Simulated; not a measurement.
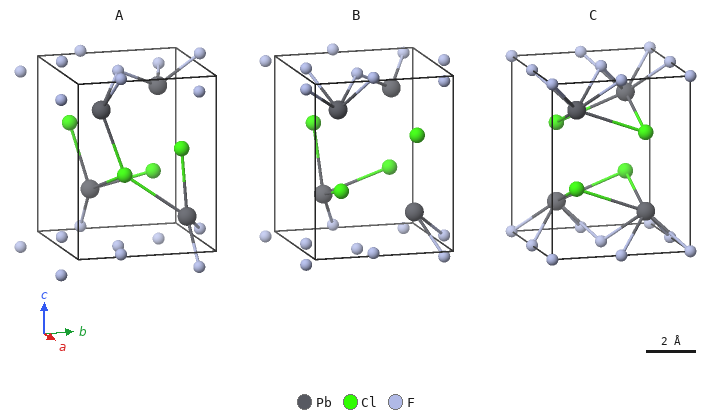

A Born-Oppenheimer molecular dynamics run of a 12-atom cell of PbClF (set up in P4/nmm), 75 fs long. The cell was cut from the crystal with space group P4/nmm. 3 frames in shuffled order; frame C is the first. The picture is a ball-and-stick view of the simulation cell, seen slightly off an axis. Atoms are followed out of the cell. Bonds to atoms that aren't drawn are left out.

All numbers below come from an electronic-structure code, DFT PBE, scalar-relativistic, plane waves, PAW. Run with plane-wave cutoff 420 eV; k-point mesh 2 × 2 × 2; Fermi-Dirac smearing 0.36 eV; low-accuracy preset; volume 1.1 times that of the reference cell; Langevin thermostat (NVT); set temperature 4200 K; time step 1.5 fs; friction 0.02 per fs.

Put the frames in order of time.

Answer. C, B, A, at 0 fs, 27 fs, 75 fs; the root-mean-square distance from the start grows as 0.00, 0.36, 0.72 Å. Root-mean-square distances from the starting positions over the second half, with the common drift of all atoms taken out: F 0.79 Å, Cl 0.65 Å, Pb 0.44 Å. The run lasts only 75 fs, too short to tell vibration from diffusion.

Limits of the set-up: the program's low-accuracy preset was used.

The run took 9.2 min on 1 thread of Intel(R) Xeon(R) Platinum 8259CL CPU @ 2.50GHz (Skylake/Cascade Lake) (shared host), peak memory 0.71 GiB.
